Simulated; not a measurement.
# A series of single points on BAs

System: BAs (8 atoms in the cell).
Method: DFT PBE, scalar-relativistic, plane waves, PAW, no spin polarisation.

The 8 runs differ only in the geometry, by a shift of atoms along one path in a fixed cell. The shift s is measured from run 5: As5 moves along the Cartesian direction (0.00, 1.00, 0.00). The structure derives from an entry of the Crystallography Open Database.

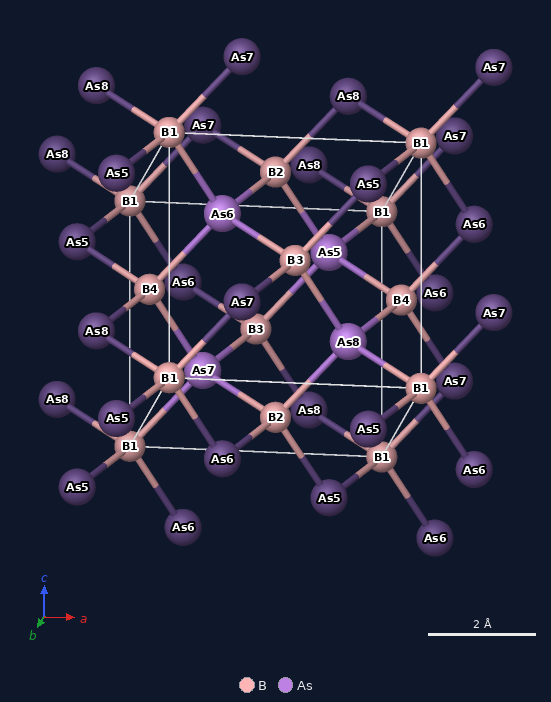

Figure 1. The structure of run 5 (ball-and-stick view of the cell of the calculation, seen at an oblique angle; neighbours outside the cell are drawn fainter; atoms are numbered from 1 in the order of the input).

### Input of run 5
```yaml
crystal:
  lattice:
    - [4.8088223222, 0.0, 0.0]
    - [0.0, -4.8088223222, 0.0]
    - [0.0, 0.0, -4.8088223222]
  atoms:
    - { symbol: B, position: [0.0, 0.0, 0.0] }
    - { symbol: B, position: [0.5, 0.5, 0.0] }
    - { symbol: B, position: [0.5, 0.0, 0.5] }
    - { symbol: B, position: [0.0, 0.5, 0.5] }
    - { symbol: As, position: [0.75, 0.7396024439, 0.75] }
    - { symbol: As, position: [0.25, 0.25, 0.75] }
    - { symbol: As, position: [0.25, 0.75, 0.25] }
    - { symbol: As, position: [0.75, 0.25, 0.25] }
basis:
  ecutwfc: 420
kpoints:
  mp_grid: { grid: [6, 6, 6] }
hamiltonian:
  xc: pbe
scf:
  occupations: { method: gaussian, width: 0.05 }
output:
  forces: true
  stress: true
  eigenvalues: true
```

Command:
```bash
dft run input.yaml --threads 1 --pin off --max-ram 2560MiB --backend cpu --events-out ev --progress --plain --runs-dir out
```

Lattice vectors (Å) and fractional positions of run 5:
```
   4.808822    0.000000    0.000000
   0.000000   -4.808822    0.000000
   0.000000    0.000000   -4.808822
B   0.000000  0.000000  0.000000
B   0.500000  0.500000  0.000000
B   0.500000  0.000000  0.500000
B   0.000000  0.500000  0.500000
As  0.750000  0.739602  0.750000
As  0.250000  0.250000  0.750000
As  0.250000  0.750000  0.250000
As  0.750000  0.250000  0.250000
```

Run 7 differs from it as follows:
```diff
-    - { symbol: As, position: [0.75, 0.7396024439, 0.75] }
+    - { symbol: As, position: [0.75, 0.7333639102, 0.75] }
```

### Results, with one run withheld

| run | shift s of As5 (Å) | free energy per atom, from the lowest run given (meV) | pressure (GPa) | gap on the mesh (eV) | force along the path (eV/Å) |
| --- | --- | --- | --- | --- | --- |
| 1 | −0.1500 | 11.39 | 0.24 | 1.02 | 1.892 |
| 2 | −0.1100 | 3.80 | 0.11 | 1.10 | 1.140 |
| 3 | −0.0700 | 0.00 | 0.05 | 1.18 | 0.381 |
| 4 | −0.0100 | 1.43 | 0.07 | 1.14 | −0.761 |
| 5 | 0.0000 | 2.50 | 0.09 | 1.12 | −0.950 |
| 6 | 0.0200 | 5.35 | 0.14 | 1.08 | −1.329 |
| 7 | 0.0300 | ? | ? | ? | ? |
| 8 | 0.0400 | 9.14 | 0.20 | 1.04 | −1.705 |

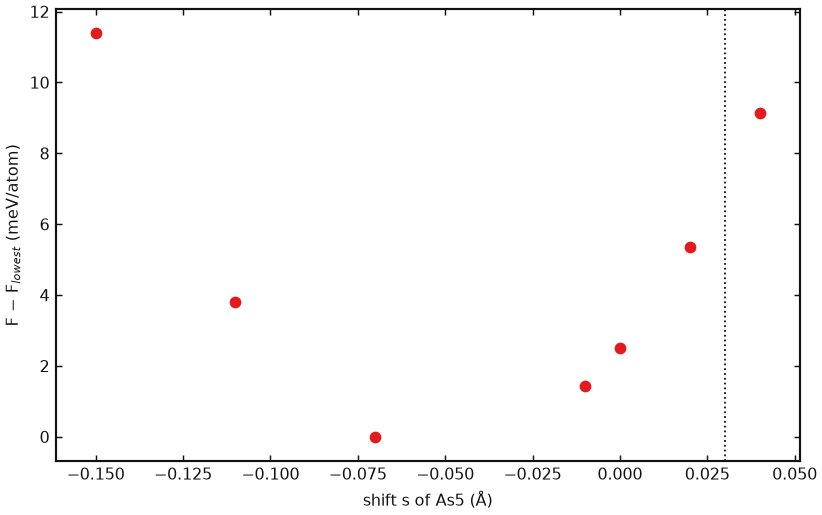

Figure 2. Free energy per atom of the runs given; the dotted line marks run 7.

Estimate the energy of run 7 from the others.

A cubic polynomial in the coordinate, fitted to the 7 runs given, misses them by under 0.01 meV per atom. With x = s + 0.0400, it reads F = −0.35043 + 23.812 x + 1186.1 x² − 6.8819 x³ (meV per atom). At run 7 it gives 7.13 meV per atom, and the run itself gives 7.12. The slope of the fit gives a force −dF/ds of −1.518 eV/Å along the path (summed over the atoms that move), and the printed forces give −1.517 eV/Å. The fit has its minimum at s = −0.0500 Å. The gap on the mesh lies between 1.02 eV (run 1) and 1.18 eV (run 3); run 7 has 1.06 eV. These are gaps of this functional on this mesh, which can miss the band edges; they aren't the measured gap.

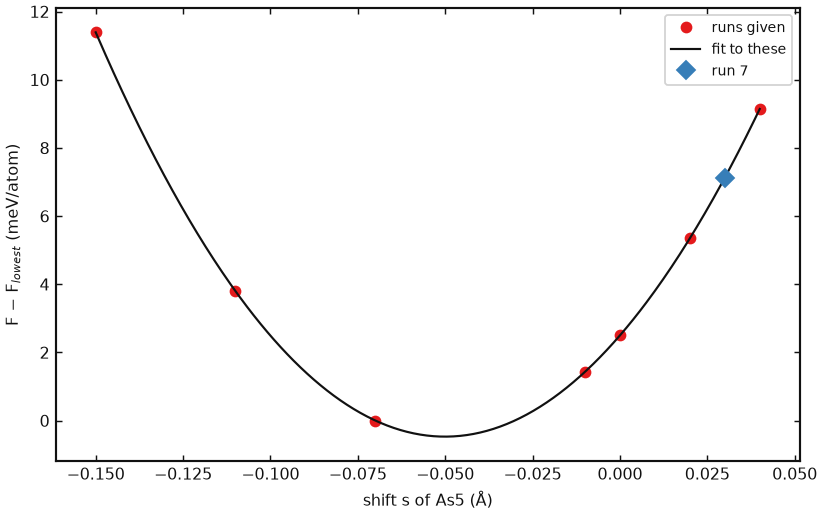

Figure 3. The fit and the withheld run.

### Output, shortened to warnings, some set-up lines, iterations and results (run 7)
```
Basis set: ecut = 420 eV, 2109 PW (Γ), exchange–correlation on 72×72×72 points (8 copies of the dense FFT grid, shifted against one another)
Symmetry: 4 space group operations
k-points: 52 of 216 (time reversal used)
Initial density: superposition of atomic densities (neutral atoms: chi_scale 0, normalization atom), corrected by the library's trained network
[...]
SCF iter   1: F=—  HF=-20048.360279 eV  |F-HF|=—  |Δ(HF+E_count)|=         —  Δρ=7.47e-4  dr2=3.32e-4  ethr=1.77e-3  ⟨swp⟩=6.0  Hψ=8573  notcnv=0  defer=1
SCF iter   2: F=—  HF=-20048.359965 eV  |F-HF|=—  |Δ(HF+E_count)|=   3.14e-4  Δρ=4.21e-4  dr2=8.03e-5  ethr=4.61e-7  ⟨swp⟩=2.1  Hψ=4629  notcnv=0  defer=13
SCF iter   3: F=—  HF=-20048.360146 eV  |F-HF|=—  |Δ(HF+E_count)|=   1.81e-4  Δρ=2.02e-4  dr2=2.55e-5  ethr=1.12e-7  ⟨swp⟩=2.0  Hψ=3987  notcnv=0  defer=4
SCF iter   4: F=—  HF=-20048.360207 eV  |F-HF|=—  |Δ(HF+E_count)|=   6.07e-5  Δρ=4.62e-5  dr2=3.04e-6  ethr=3.55e-8  ⟨swp⟩=2.0  Hψ=2954  notcnv=0  defer=4
SCF iter   5: F=—  HF=-20048.360210 eV  |F-HF|=—  |Δ(HF+E_count)|=   3.32e-6  Δρ=1.52e-5  dr2=2.73e-7  ethr=4.22e-9  ⟨swp⟩=2.0  Hψ=3984  notcnv=0  defer=4
SCF iter   6: F=-20048.360210 eV  HF=-20048.360210 eV  |F-HF|=1.63e-8  |Δ(HF+E_count)|=   3.61e-7  Δρ=3.50e-6  dr2=1.63e-8  ethr=1.39e-10  ⟨swp⟩=7.0  Hψ=8435  notcnv=0
SCF 1 converged in 6 iterations: F = -20048.360210 eV  dr2 = 1.63e-8
SCF converged after 6 iterations
Free energy (F): -20048.360210 eV
Harris-Foulkes:  -20048.360210 eV  (|F-HF|=1.63e-8)
Internal energy: -20048.360210 eV  (E = F + TS)
E sigma→0 (E₀):  -20048.360210 eV
Fermi energy:    11.478286 eV
--- Per-component energies (eV) ---
  E_band       = -860.337547
  E_kinetic    = 604.903558
  E_local      = -6848.186289  (includes V_loc(G=0)·N_el)
  E_nonlocal   = -2631.291499
  E_hartree    = 3787.725549
  E_xc         = -444.468445
  E_vxc        = -468.990184  (∫ρ·V_xc dr)
  E_paw        = -7661.106744  (= ΣΔE_a)
  E_vpaw       = 907.769207  (= ΣTr[D̂ρ^β])
  E_aug_tail   = 0.000022  (compensation charges beyond the density's cutoff)
  E_ewald      = -6855.936363
  E_smearing   = -0.000000  (= −TS)
  E_closure    = -0.000000  (closes the sum)
  Σ components = -20048.360210   (vs F -20048.360210, Δ=0.00e0)
--- Forces (eV/Å), atoms counted from 1 ---
  atom   1  B     -0.15769372     0.30120747     0.15769372
  atom   2  B     -0.20534949     0.33377364    -0.20534949
  atom   3  B      0.15769372     0.30120747    -0.15769372
  atom   4  B      0.20534949     0.33377364     0.20534949
  atom   5  As    -0.00000000    -1.51716262     0.00000000
  atom   6  As    -0.00000000     0.21804812     0.00000000
  atom   7  As     0.00000000    -0.18890677     0.00000000
  atom   8  As    -0.00000000     0.21804812     0.00000000
  max |Σ_I F_I| component: 1.10e-5 eV/Å
--- Stress (GPa, compression-positive) ---
        0.221539       0.000000       0.758976
        0.000000       0.055731       0.000000
        0.758976      -0.000000       0.221539
  P = ⅓ Tr σ = 0.1663 GPa (1.663 kbar)
```

Time and hardware: 8 timed runs behind this (PBE single point; inputs of 8 atoms) took 8.9 to 13 s of wall time each (median 9.8 s), on one thread of Intel Xeon 6975P-C (Granite Rapids). The hosts were shared with other jobs. The program was a development build.
